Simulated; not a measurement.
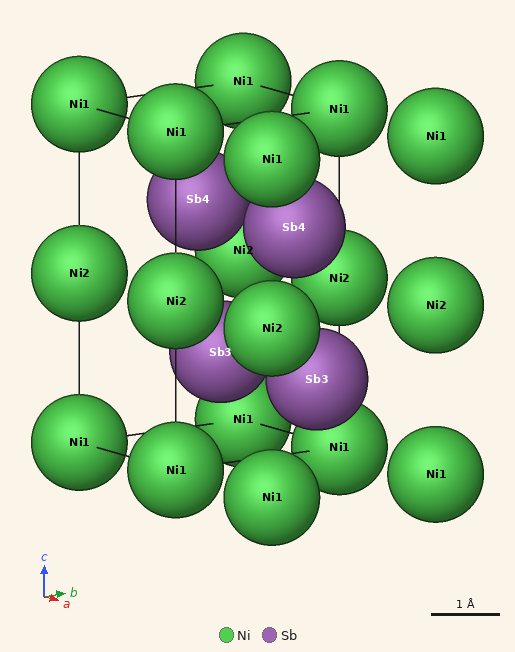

Reference structure: solid NiSb (set up in P6_3/mmc). The picture is a spheres-only view of the cell of the calculation, repeated 2 × 1 × 1 with one cell outlined, seen slightly off an axis.

These are results of DFT PBEsol, scalar-relativistic, plane waves, PAW, not measurements. (plane-wave cutoff 420 eV; k-point mesh 12 × 12 × 8; occupations gaussian; smearing width 0.1 eV; no spin polarisation)

The variant: The volume is changed by −6.0 %. The atoms are relaxed in that cell.

Question: What is the effect?

Answer: The energy rises by 28.1 meV per atom. The pressure goes from 0.0 to 9.4 GPa. Cell: a = b 3.916 → 3.836 Å (−2.0 %), c 5.070 → 4.967 Å (−2.0 %). Volume −6.0 %. The atoms keep their places relative to the cell (all moves are under 0.005 Å). Among the bonded contacts that change: Ni–Sb 2.592 → 2.539 Å, Ni–Ni 2.535 → 2.483 Å. The space group stays P6_3/mmc (No. 194).

The changed structure in the same view:

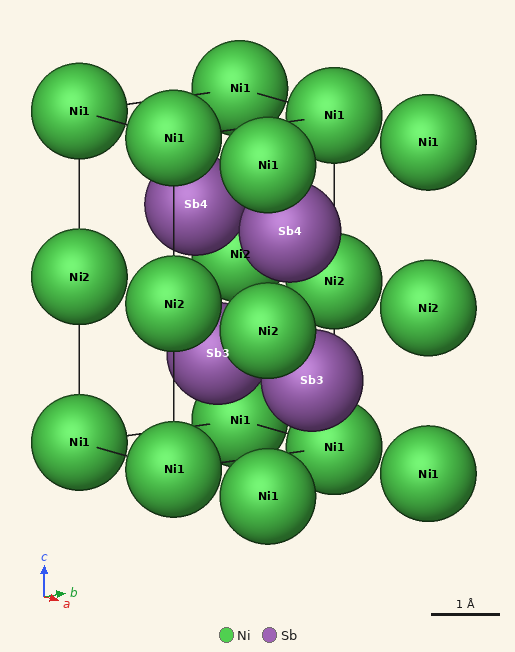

Wall time of the runs with 4 atoms in the input: PBEsol fixed-volume relaxation, 13 s; PBEsol single point, 43 s. They ran on one thread of Intel Xeon 6975P-C (Granite Rapids). This isn't a like-for-like benchmark. The hosts were shared with other jobs. The program was a development build.
